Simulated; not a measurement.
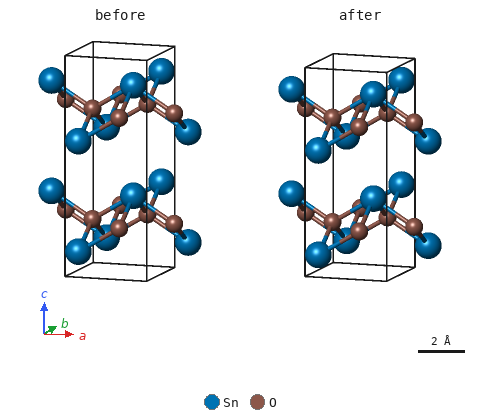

The structure of crystalline SnO (set up in Cmce) before (left) and after (right) a relaxation, at one scale.

Style: ball-and-stick. Shown: the cell of the calculation, slightly off an axis.

Case: relaxed at 3 GPa.

Level of theory: DFT r2SCAN, scalar-relativistic, plane waves, PAW.

The input:
```yaml
crystal:
  lattice:
    - [2.6671594931, -2.6671560767, 0.0]
    - [2.6671594931, 2.6671560767, 0.0]
    - [0.0, 0.0, 9.7887380952]
  atoms:
    - { symbol: Sn, position: [0.7500922672, 0.2499077328, 0.8660960289] }
    - { symbol: Sn, position: [0.2499077328, 0.7500922672, 0.1339039711] }
    - { symbol: Sn, position: [0.7499077328, 0.2500922672, 0.3660960289] }
    - { symbol: Sn, position: [0.2500922672, 0.7499077328, 0.6339039711] }
    - { symbol: O, position: [0.249899184, 0.250100816, 0.25] }
    - { symbol: O, position: [0.750100816, 0.749899184, 0.75] }
    - { symbol: O, position: [0.250100816, 0.249899184, 0.75] }
    - { symbol: O, position: [0.749899184, 0.750100816, 0.25] }
basis:
  ecutwfc: 500
kpoints:
  mp_grid: { grid: [10, 10, 4] }
hamiltonian:
  xc: r2scan
scf:
  occupations: { method: gaussian, width: 0.02 }
output:
  forces: true
  stress: true
  eigenvalues: true
relax:
  adjacent_minimum: "off"
  f_tol: 0.008
  max_steps: 50
  cell: { stress_tol: 0.08, p_target: 3.0 }
```

Launched with:
```bash
dft run input.yaml --threads 2 --pin off --max-ram 5120MiB --backend cpu --events-out ev --progress --plain --runs-dir out
```

> Summarise the run.

The largest moves relative to the cell, 0.071 Å, are those of Sn1, Sn2, Sn3 and Sn4. Sn1 goes along +c. O stays in place. Cell: a = b 3.772 → 3.773 Å (0.0 %), c 9.789 → 9.252 Å (−5.5 %). Volume −5.4 %. Among the contacts that change: Sn1–O6 2.202 → 2.207 Å. The space group stays P4/nmm (No. 129). Over 5 accepted moves (7 points after the start) the energy rises by 7.1 meV per atom. With the target pressure of 3 GPa, the enthalpy E + pV changes by −10.6 meV per atom. The largest force component goes from 0.42 to 0.0063 eV/Å. Pressure: 2.92 GPa at the start and 3.03 GPa at the end. The line search rejected the trial step at point 5 of the run, counted from 0. At 1 point the geometry stayed and the basis and grid were re-selected for the new cell (energy shift of 0.3 meV per atom at most each time). Cost: 5.5 min on 2 threads of Arm Neoverse V1, with other jobs on the host, peak memory 1 GiB.

Limits of the set-up: without a dispersion correction the spacing of layers or molecules that only dispersion holds together is unreliable.
